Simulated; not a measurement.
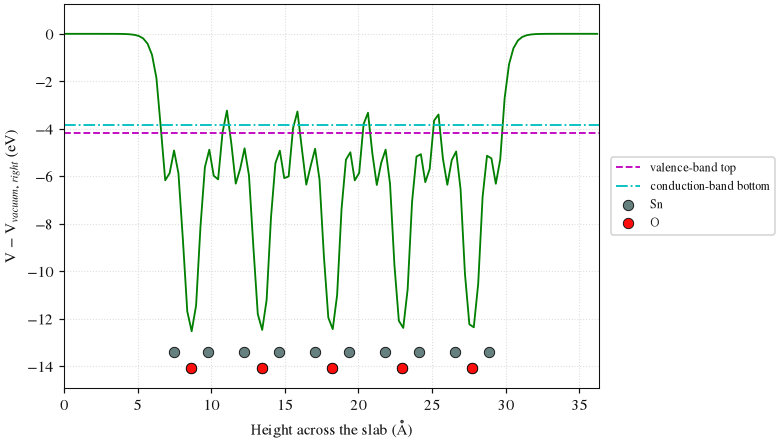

Plane-averaged electrostatic potential energy of an electron across the slab; circles at the bottom mark the heights of the atoms.

This input was run:

```
crystal:
  lattice:
    - [3.8360583204, 0.0, 0.0]
    - [-1.06613e-05, 3.8360583204, 0.0]
    - [0.0, 0.0, 36.3529200406]
  atoms:
    - { symbol: Sn, position: [0.9998905329, 0.9998905329, 0.2063107996] }
    - { symbol: O, position: [0.9998239589, 0.4998149234, 0.2381830175] }
    - { symbol: O, position: [0.4998149234, 0.9998239589, 0.2381830175] }
    - { symbol: Sn, position: [0.4998732403, 0.4998732403, 0.2700529955] }
    - { symbol: Sn, position: [0.0001094671, 0.0001094671, 0.3372198508] }
    - { symbol: O, position: [0.0001760411, 0.5001850766, 0.3690920687] }
    - { symbol: O, position: [0.5001850766, 0.0001760411, 0.3690920687] }
    - { symbol: Sn, position: [0.5001267597, 0.5001267597, 0.4009620468] }
    - { symbol: Sn, position: [0.9998905329, 0.9998905329, 0.468128902] }
    - { symbol: O, position: [0.9998239589, 0.4998149234, 0.50000112] }
    - { symbol: O, position: [0.4998149234, 0.9998239589, 0.50000112] }
    - { symbol: Sn, position: [0.4998732403, 0.4998732403, 0.531871098] }
    - { symbol: Sn, position: [0.0001094671, 0.0001094671, 0.5990379532] }
    - { symbol: O, position: [0.0001760411, 0.5001850766, 0.6309101712] }
    - { symbol: O, position: [0.5001850766, 0.0001760411, 0.6309101712] }
    - { symbol: Sn, position: [0.5001267597, 0.5001267597, 0.6627801492] }
    - { symbol: Sn, position: [0.9998905329, 0.9998905329, 0.7299470045] }
    - { symbol: O, position: [0.9998239589, 0.4998149234, 0.7618192224] }
    - { symbol: O, position: [0.4998149234, 0.9998239589, 0.7618192224] }
    - { symbol: Sn, position: [0.4998732403, 0.4998732403, 0.7936892004] }
basis:
  ecutwfc: 420
kpoints:
  mp_grid: { grid: [9, 9, 1] }
hamiltonian:
  xc: pbe
  dispersion: d3bj
scf:
  occupations: { method: gaussian, width: 0.1 }
output:
  forces: true
  stress: true
  eigenvalues: true
  write_density: true
  write_potential: true
  elf: true
  volumetric_format: npy
efield:
  axis: 3
  dipole_correction: true
  ramp_width: 0.04
```

Run as:
```bash
dft run input.yaml --threads 2 --pin off --max-ram 5120MiB --backend cpu --events-out ev --progress --plain --runs-dir out
```

Question: What are the ionisation potential and the electron affinity of the slab?

Answer: From the vacuum level at the right face the ionisation potential is 4.20 eV and the electron affinity 3.86 eV; the left face gives the same. The slab's gap, their difference before rounding, is 0.33 eV. The two vacuum levels agree, so the slab has no net dipole along its normal.

Question: How thick are slab and vacuum?

Answer: The outermost atoms are 21.4 Å apart, which leaves 15.0 Å of vacuum in a cell 36.4 Å high.

Timing: the PBE+D3(BJ) single point behind this (20 atoms in its input) needed 2.5 min on 2 threads of Arm Neoverse V2, with a peak memory of 1.7 GiB. The host was shared with other jobs. The program was a development build.
